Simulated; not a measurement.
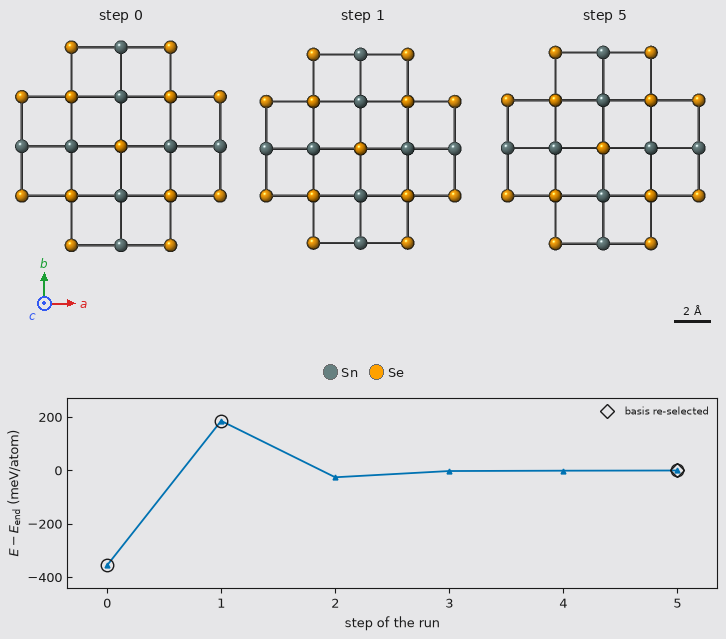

Frames of a relaxation of solid SnSe (set up in Fm-3m), marked on the history of the run. The picture is a ball-and-stick view of the conventional cell (4 times the calculation's cell), seen along the c axis. Lengths and directions refer to the drawn axes.

Case: relaxed at 35 GPa.

Computed with DFT PBEsol, scalar-relativistic, plane waves, PAW.

The input:
```yaml
crystal:
  lattice:
    - [0.0, 2.7753959823, 2.7753959823]
    - [2.7753959823, 0.0, 2.7753959823]
    - [2.7753959823, 2.7753959823, 0.0]
  atoms:
    - { symbol: Sn, position: [0.0, 0.0, 0.0] }
    - { symbol: Se, position: [0.5, 0.5, 0.5] }
basis:
  ecutwfc: 420
kpoints:
  mp_grid: { grid: [12, 12, 12] }
hamiltonian:
  xc: pbesol
scf:
  occupations: { method: fixed }
output:
  forces: true
  stress: true
  eigenvalues: true
relax:
  adjacent_minimum: "off"
  f_tol: 0.001
  max_steps: 60
  cell: { stress_tol: 0.02, p_target: 35.0 }
```

Run as
```bash
dft run input.yaml --threads 1 --pin off --max-ram 3072MiB --backend cpu --events-out ev --progress --plain --runs-dir out
```

### Describe the path.

No atom moves by more than 0.005 Å relative to the cell. The drawn cell changes as follows: a = b = c 5.551 → 5.353 Å (−3.6 %); the volume changes by −10.3 %. Near-neighbour distances that change, for instance: Sn1–Se2 2.775 → 2.676 Å. The space group stays Fm-3m (No. 225). Over 4 accepted moves (5 points after the start) the energy rises by 355 meV per atom. With the target pressure of 35 GPa, the enthalpy E + pV changes by −127 meV per atom. All forces vanish by symmetry, so only the cell relaxes. Pressure: 18.00 GPa at the start and 35.00 GPa at the end. At 1 point the geometry stayed and the basis and grid were re-selected for the new cell (energy shift of 0.7 meV per atom at most each time). Cost: 19 s on 1 thread of Intel(R) Xeon(R) Platinum 8259CL CPU @ 2.50GHz (Skylake/Cascade Lake), with other jobs on the host, peak memory 0.42 GiB. Energy changes below include the shifts from bases selected anew. From step 0 to 1: volume −13.9 %, energy +541 meV per atom. From step 1 to 5: volume +4.2 %, energy −186 meV per atom.
